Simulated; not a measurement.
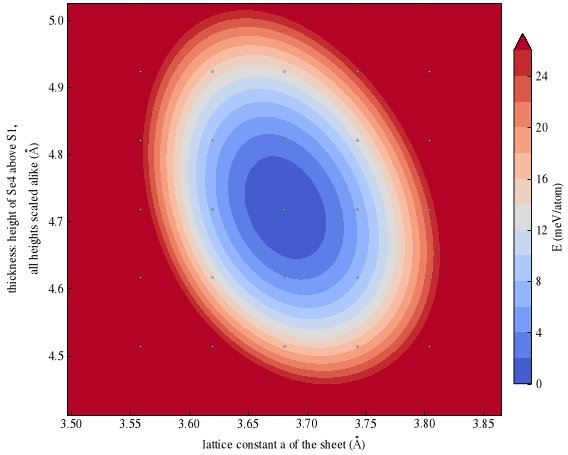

A two-dimensional sheet of Ga₂SeS (4 atoms in the cell). The lattice constant and the thickness of a sheet are varied, nothing relaxed. The first coordinate is: lattice constant a of the sheet (both vectors scaled alike); the second: thickness: height of Se4 above S1, all heights scaled alike. Grid: 7 × 7 points. Points are written as (first, second). Energies: meV/atom, counted from the lowest grid point. Level of theory: DFT PBE+D3(BJ), scalar-relativistic, plane waves, PAW. Settings: cutoff 420 eV, k-mesh 9×9×1, gaussian smearing 0.02 eV, no spin polarisation.

The picture shows filled contours, dots at the grid points, one colour for all values above the top of the scale. Between grid points the surface is interpolated.

**Where is the minimum, and how stiff is the well along each coordinate?**

The interpolated minimum is at the first coordinate ≈ 3.681 Å, the second coordinate ≈ 4.719 Å. The curvatures there are about 14 eV/Å² and 2.9 eV/Å², with a cross term of about 1.8 eV/Å² (per cell of 4 atoms). Round the minimum the valley is somewhat tilted: raising the first coordinate shifts the best value of the second coordinate downwards (coupling k₁₂/√(k₁₁k₂₂) about 0.3).

Timing: the run behind this (4 atoms in its input) needed 21 min on one thread of Arm Neoverse N1. The command was `dft run input.yaml --threads 1 --pin off --max-ram 3072MiB --backend cpu --events-out ev --progress --plain --runs-dir out`. The host was shared, and the program was a development build.
